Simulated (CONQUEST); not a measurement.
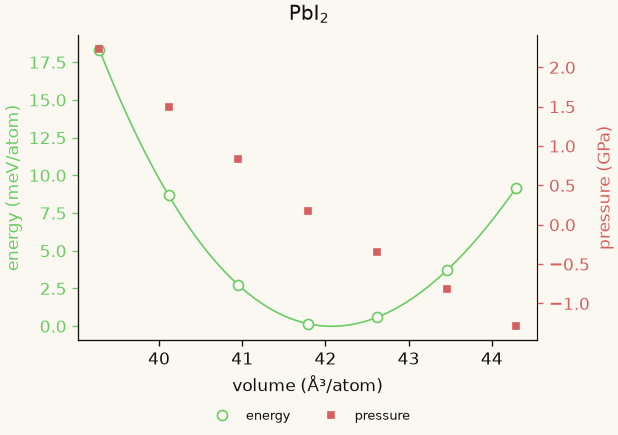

The figure shows the energy and pressure against volume for PbI₂, space group P-3m1 (No. 164).

Cell as given: a = 4.555 Å, b = 6.977 Å, c = 7.889 Å, α = 90.00°, β = 90.00°, γ = 90.00°; 6 atoms.

How it was computed, with CONQUEST 1.3: DFT in numerical atomic orbitals with pseudopotentials, no spin polarisation; energies at scaled volumes of the given cell, shape and fractions fixed, counted from the fit's minimum, third-order Birch-Murnaghan fit. Level: PBEsol.

- k mesh: 6×4×4
- occupations: Fermi–Dirac
- smearing width: 0.05 eV
- potentials: PseudoDojo NC PBEsol
- program settings: basis DZP, grid points 48,72,80

> Give the fitted equation-of-state parameters.

A third-order Birch–Murnaghan fit gives V0 = 42.08 Å³/atom, B0 = 27.8 GPa and B′ = 4.7.

> What does the pressure do across the range?

It falls from 2.23 GPa at volume 39.28 Å³/atom to −1.29 GPa at 44.30 Å³/atom, and changes sign near 42.07 Å³/atom.

Limits of the calculation: spin-orbit coupling left out, heavy elements; shape and atomic fractions are frozen while scaling, which makes layered, chain and framework solids too stiff.

Run time: the PBEsol equation of state behind this took 12 min of wall time on one thread of Intel Xeon at 2.5 GHz (Skylake/Cascade Lake). The host was shared, so the time is rough.
